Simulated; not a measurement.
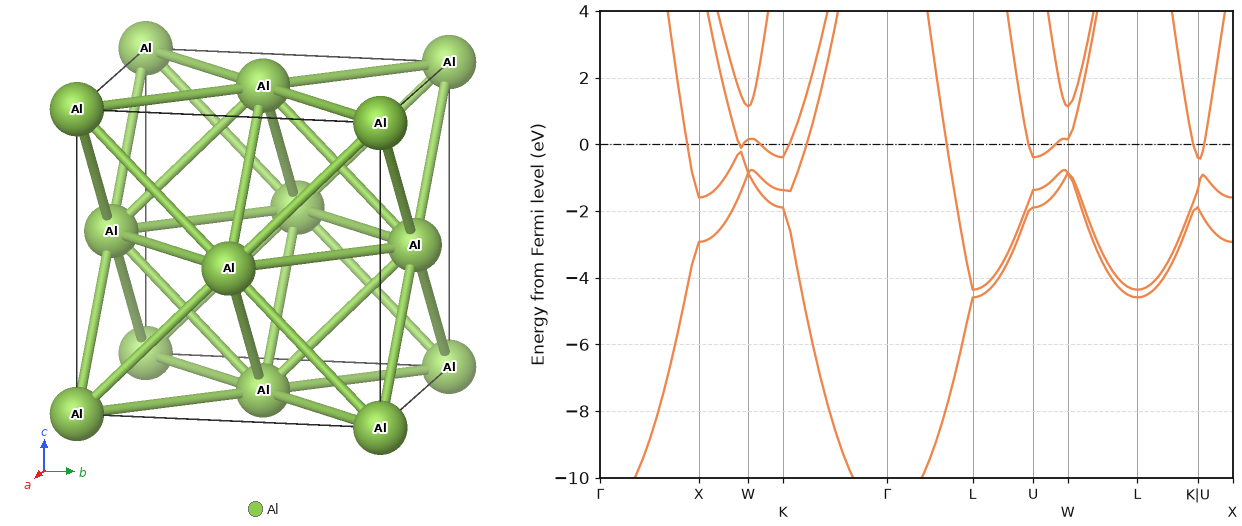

Band structure, beside the structure. Energies are counted from the Fermi level.

System: fcc Al, space group Fm-3m, 1 atom in the primitive cell.

```
Al
1.0
     0.00000    2.02481    2.02481
     2.02481    0.00000    2.02481
     2.02481    2.02481    0.00000
Al
1
Direct
  0.00000 0.00000 0.00000
```

Computed with an electronic-structure code: revPBE, built-in PAW, no spin polarisation, no spin-orbit coupling, 11×11×11 k mesh, 420 eV cutoff, Fermi-Dirac smearing of 0.05 eV.

Metal, semiconductor or insulator?

Answer. A metal: bands cross the Fermi level along this path.

The PAW data sets were made with another functional. Bands are joined in order of energy, so crossings between the computed points show as kinks or gaps.

Timing: the revPBE band structure behind this took 0.96 s of wall time on 2 threads of Arm Neoverse N1, with a peak memory of 0.24 GiB. The host was shared, and the program was a development build.
